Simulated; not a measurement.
## Single-point calculation of PtSe2 (part 2 of 2)

PtSe2 (slab, 12 atoms in the cell); DFT PBE+D3(BJ), scalar-relativistic, plane waves, PAW, no spin polarisation; cutoff 420 eV, 3×3×1 k-mesh, Gaussian smearing of 0.1 eV. The structure derives from an entry of the Crystallography Open Database. It belongs to a series of runs on one base structure; here: the slab at its places in the relaxed adsorbed structure.

Geometry of the input (Å; fractional positions):
```
7.5434  0.0000  0.0000
-3.7717  6.5328  0.0000
0.0000  0.0000  22.5141
Se 0.3333  0.1667  0.3553
Se 0.3333  0.6667  0.3553
Se 0.8333  0.1667  0.3553
Se 0.8333  0.6667  0.3553
Pt 0.0001  0.0000  0.4127
Pt 0.0002  0.5004  0.4125
Pt 0.4997  0.0000  0.4123
Pt 0.5000  0.5000  0.4128
Se 0.1664  0.3337  0.4699
Se 0.1675  0.8333  0.4690
Se 0.6667  0.3327  0.4698
Se 0.6659  0.8339  0.4697
```

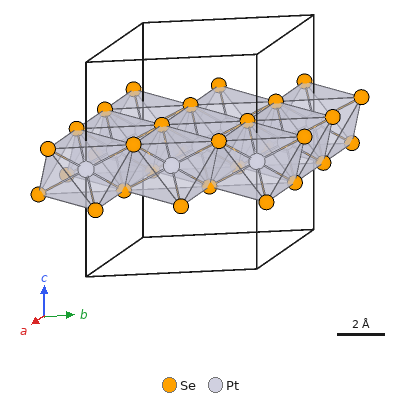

Figure 1. The structure (polyhedral view of the cell of the calculation, with the vacuum cut short, seen slightly off an axis; polyhedra are completed across the faces of the cell). An atom can appear more than once, as a periodic image.

Output, continued:
```
--- Per-component energies (eV) ---
  E_band       = -6605.450855
  E_kinetic    = 3488.871162
  E_local      = -214506.460570  (includes V_loc(G=0)·N_el)
  E_nonlocal   = -3963.437172
  E_hartree    = 104889.956241
  E_xc         = -1877.293156
  E_vxc        = -1991.986743  (∫ρ·V_xc dr)
  E_paw        = -53111.014890  (= ΣΔE_a)
  E_vpaw       = 587.618678  (= ΣTr[D̂ρ^β])
  E_aug_tail   = -0.004001  (compensation charges beyond the density's cutoff)
  E_efield     = 0.000000  (sawtooth field / dipole correction)
  E_vefield    = -0.000022  (∫n·V_field dr)
  E_ewald      = 71229.959744
  E_disp       = -3.480449  (pairwise vdW)
  E_smearing   = -0.000000  (= −TS)
  E_closure    = -0.000000  (closes the sum)
  Σ components = -93852.903090   (vs F -93852.903090, Δ=0.00e0)
--- Forces (eV/Å), atoms counted from 1 ---
  atom   1  Se    -0.03763827     0.03355166     0.00488972
  atom   2  Se     0.02667578    -0.02707542    -0.02156007
  atom   3  Se     0.02494044     0.00670911    -0.00198498
  atom   4  Se    -0.02872691     0.00861843     0.02452217
  atom   5  Pt    -0.03840184     0.01583246    -0.06276005
  atom   6  Pt    -0.00689757    -0.07006746    -0.01379150
  atom   7  Pt     0.05910805     0.02228668     0.00893025
  atom   8  Pt    -0.00533777     0.00499133    -0.04096366
  atom   9  Se     0.01941625    -0.01366416    -0.01731963
  atom  10  Se    -0.04959426     0.00904702     0.13836083
  atom  11  Se    -0.01173140     0.02850659    -0.02494239
  atom  12  Se     0.04818793    -0.01873631     0.00655941
  max |Σ_I F_I| component: 5.99e-5 eV/Å
--- Band table (eV; the first three rows and the last of 5) ---
  k-point 0: bands = ["-100.2121", "-100.2049", "-100.1962", "-100.1954", "-54.4565", "-54.4541", "-54.4474", "-54.4459", "-54.4378", "-54.4372", "-54.4357", "-54.4321", "-54.3447", "-54.3372", "-54.3291", "-54.3267", "-49.1596", "-49.1596", "-49.1594", "-49.1593", "-49.1511", "-49.1510", "-49.1507", "-49.1506", "-49.1494", "-49.1493", "-49.1490", "-49.1490", "-49.1472", "-49.1471", "-49.1302", "-49.1301", "-49.1209", "-49.1206", "-49.1195", "-49.1189", "-49.1128", "-49.1124", "-49.1122", "-49.1119", "-49.1105", "-49.1105", "-49.1099", "-49.1097", "-49.1086", "-49.1083", "-49.1059", "-49.1041", "-49.0976", "-49.0975", "-49.0962", "-49.0954", "-49.0940", "-49.0912", "-49.0911", "-49.0766", "-15.7336", "-14.3097", "-14.3040", "-14.3028", "-14.1573", "-14.1525", "-14.1460", "-13.9087", "-7.7878", "-7.7850", "-7.7829", "-6.8726", "-6.8720", "-6.7302", "-6.3778", "-6.3674", "-6.3612", "-5.6184", "-5.6108", "-5.6060", "-5.4641", "-5.4637", "-5.4622", "-4.5913", "-4.5912", "-4.1155", "-4.1117", "-4.1064", "-4.0665", "-4.0591", "-4.0506", "-3.7430", "-3.7398", "-3.7290", "-3.6960", "-3.6945", "-3.6866", "-3.1076", "-3.1030", "-3.1022", "-2.9568", "-2.3245", "-1.8754", "-1.8738", "0.5286", "0.5309", "0.5418", "0.8922", "0.8977", "0.9067", "1.1198", "1.1214", "2.6937", "2.9096", "2.9244", "2.9421", "3.4475", "3.7812", "3.9676", "4.4151", "4.4170", "4.4217", "4.6542", "4.9157"]
  k-point 1: bands = ["-100.2121", "-100.2049", "-100.1962", "-100.1954", "-54.4559", "-54.4536", "-54.4478", "-54.4458", "-54.4379", "-54.4368", "-54.4355", "-54.4334", "-54.3447", "-54.3372", "-54.3291", "-54.3267", "-49.1596", "-49.1596", "-49.1594", "-49.1593", "-49.1510", "-49.1508", "-49.1507", "-49.1506", "-49.1495", "-49.1494", "-49.1491", "-49.1490", "-49.1472", "-49.1472", "-49.1302", "-49.1301", "-49.1209", "-49.1206", "-49.1195", "-49.1189", "-49.1127", "-49.1124", "-49.1121", "-49.1120", "-49.1107", "-49.1105", "-49.1100", "-49.1098", "-49.1086", "-49.1083", "-49.1059", "-49.1041", "-49.0976", "-49.0975", "-49.0962", "-49.0954", "-49.0940", "-49.0912", "-49.0911", "-49.0766", "-15.4565", "-14.7882", "-14.3718", "-14.3649", "-14.0968", "-14.0931", "-14.0329", "-13.9435", "-7.3551", "-7.3475", "-7.0955", "-6.8668", "-6.7039", "-6.5136", "-6.5086", "-6.4723", "-6.4277", "-6.2734", "-5.9210", "-5.9180", "-5.5140", "-5.2747", "-5.2713", "-5.1871", "-5.1843", "-5.0610", "-4.7638", "-4.7309", "-4.0506", "-4.0375", "-4.0292", "-3.7955", "-3.7938", "-3.7017", "-3.1592", "-3.1581", "-3.1314", "-2.7222", "-2.4252", "-2.4163", "-2.3011", "-2.0141", "-1.9538", "-1.9152", "-0.1621", "-0.0545", "0.0254", "0.0286", "0.4203", "0.4356", "0.7812", "0.8211", "3.1733", "3.5237", "3.7532", "3.7577", "3.8713", "4.3408", "4.4974", "4.6814", "4.9388", "5.1115", "5.2526", "5.3220"]
  k-point 2: bands = ["-100.2121", "-100.2049", "-100.1962", "-100.1954", "-54.4557", "-54.4538", "-54.4481", "-54.4455", "-54.4378", "-54.4366", "-54.4357", "-54.4334", "-54.3447", "-54.3372", "-54.3291", "-54.3267", "-49.1596", "-49.1596", "-49.1594", "-49.1593", "-49.1509", "-49.1508", "-49.1507", "-49.1506", "-49.1495", "-49.1494", "-49.1491", "-49.1490", "-49.1472", "-49.1472", "-49.1302", "-49.1301", "-49.1209", "-49.1206", "-49.1195", "-49.1189", "-49.1127", "-49.1124", "-49.1121", "-49.1120", "-49.1106", "-49.1105", "-49.1100", "-49.1098", "-49.1086", "-49.1083", "-49.1059", "-49.1041", "-49.0976", "-49.0975", "-49.0962", "-49.0954", "-49.0940", "-49.0912", "-49.0911", "-49.0766", "-15.4564", "-14.7882", "-14.3703", "-14.3667", "-14.0952", "-14.0944", "-14.0332", "-13.9434", "-7.3529", "-7.3495", "-7.0953", "-6.8671", "-6.7034", "-6.5142", "-6.5085", "-6.4721", "-6.4278", "-6.2734", "-5.9219", "-5.9174", "-5.5139", "-5.2753", "-5.2709", "-5.1869", "-5.1847", "-5.0611", "-4.7646", "-4.7302", "-4.0448", "-4.0431", "-4.0294", "-3.7962", "-3.7927", "-3.7019", "-3.1598", "-3.1574", "-3.1312", "-2.7221", "-2.4235", "-2.4184", "-2.3010", "-2.0142", "-1.9536", "-1.9153", "-0.1622", "-0.0546", "0.0224", "0.0324", "0.4242", "0.4314", "0.7838", "0.8179", "3.1734", "3.5237", "3.7525", "3.7585", "3.8713", "4.3408", "4.4974", "4.6815", "4.9388", "5.1115", "5.2526", "5.3227"]
  k-point 4: bands = ["-100.2121", "-100.2049", "-100.1962", "-100.1954", "-54.4563", "-54.4536", "-54.4471", "-54.4451", "-54.4383", "-54.4375", "-54.4365", "-54.4321", "-54.3447", "-54.3372", "-54.3291", "-54.3267", "-49.1596", "-49.1596", "-49.1594", "-49.1593", "-49.1509", "-49.1509", "-49.1507", "-49.1505", "-49.1495", "-49.1494", "-49.1491", "-49.1490", "-49.1472", "-49.1472", "-49.1301", "-49.1301", "-49.1208", "-49.1206", "-49.1195", "-49.1189", "-49.1125", "-49.1124", "-49.1122", "-49.1121", "-49.1106", "-49.1105", "-49.1100", "-49.1098", "-49.1086", "-49.1083", "-49.1059", "-49.1041", "-49.0976", "-49.0975", "-49.0962", "-49.0954", "-49.0940", "-49.0912", "-49.0911", "-49.0766", "-15.4564", "-14.7880", "-14.3716", "-14.3651", "-14.0992", "-14.0913", "-14.0327", "-13.9436", "-7.3551", "-7.3466", "-7.0954", "-6.8668", "-6.7035", "-6.5119", "-6.5112", "-6.4722", "-6.4255", "-6.2740", "-5.9215", "-5.9196", "-5.5137", "-5.2808", "-5.2669", "-5.1865", "-5.1848", "-5.0619", "-4.7674", "-4.7283", "-4.0561", "-4.0308", "-4.0294", "-3.7949", "-3.7925", "-3.7027", "-3.1606", "-3.1545", "-3.1313", "-2.7214", "-2.4251", "-2.4180", "-2.3016", "-2.0146", "-1.9522", "-1.9155", "-0.1609", "-0.0528", "0.0173", "0.0372", "0.4185", "0.4352", "0.7779", "0.8205", "3.1736", "3.5240", "3.7465", "3.7653", "3.8715", "4.3408", "4.4973", "4.6818", "4.9388", "5.1116", "5.2527", "5.3216"]
```

Summary:

```tsv
quantity	value
outcome	converged
electrons treated	200
free energy	−93852.9031 eV
vacuum level above the Fermi level, top face	4.91 eV
vacuum level above the Fermi level, bottom face	4.91 eV
Fermi energy	−0.983 eV
gap on the k-point mesh	1.64 eV
vacuum level above the Fermi level (upper face)	4.91 eV
largest force (length of the vector)	0.147 eV/Å
hardware	4 threads of Intel Xeon @ 2.50GHz (Skylake/Cascade Lake), 32 GiB of memory available, shared host
wall time	21 s (CPU time 80 s)
peak memory	2.8 GiB
```

Remarks:

Spin–orbit coupling is left out, which matters for Pt.
